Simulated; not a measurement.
```cif
data_structure
_symmetry_space_group_name_H-M 'P 1'
_symmetry_Int_Tables_number 1
_cell_length_a 2.5064
_cell_length_b 2.5064
_cell_length_c 32.2337
_cell_angle_alpha 90.000
_cell_angle_beta 90.000
_cell_angle_gamma 120.000
_cell_volume 175.37
loop_
_atom_site_label
_atom_site_type_symbol
_atom_site_fract_x
_atom_site_fract_y
_atom_site_fract_z
_atom_site_occupancy
B1 B 0.66667 0.33333 0.26370 1
N1 N 0.33333 0.66667 0.26370 1
B2 B 0.33333 0.66667 0.36634 1
N2 N 0.66667 0.33333 0.36634 1
B3 B 0.66667 0.33333 0.46898 1
N3 N 0.33333 0.66667 0.46898 1
B4 B 0.33333 0.66667 0.57162 1
N4 N 0.66667 0.33333 0.57162 1
B5 B 0.66667 0.33333 0.67425 1
N5 N 0.33333 0.66667 0.67425 1
O1 O 0.66667 0.33333 0.77143 1
```

Spin-polarised.

The calculation used DFT PBE+D3(BJ), scalar-relativistic, plane waves, PAW.

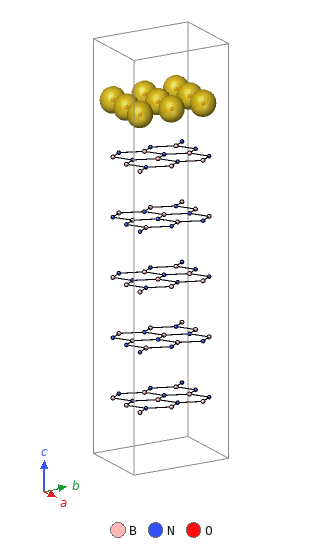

B5N5O (slab). Isosurfaces of the spin density at +0.3 (yellow) and −0.3 e/Å³ (cyan), seen slightly off an axis. Sticks mark near contacts.

In a PAW calculation such maps are meaningful between the atoms, not at the nuclei.

Q: Where is the spin, and how is it ordered?

A: The largest spin moments sit on O: +1.9 μB in one cell of 11 atoms: a single local moment. The cell of the calculation (11 atoms) carries 2.0 μB of net spin moment. Only one sign reaches the isovalue.

Cost: the PBE+D3(BJ) single point behind this (11 atoms in its input) took 19 s of wall time on 2 threads of AMD EPYC 7R43 (Zen 3), with a peak memory of 0.57 GiB. The command was `dft run input.yaml --threads 2 --pin off --max-ram 5120MiB --backend cpu --events-out ev --progress --plain --runs-dir out`. The host was shared, and the program was a development build.
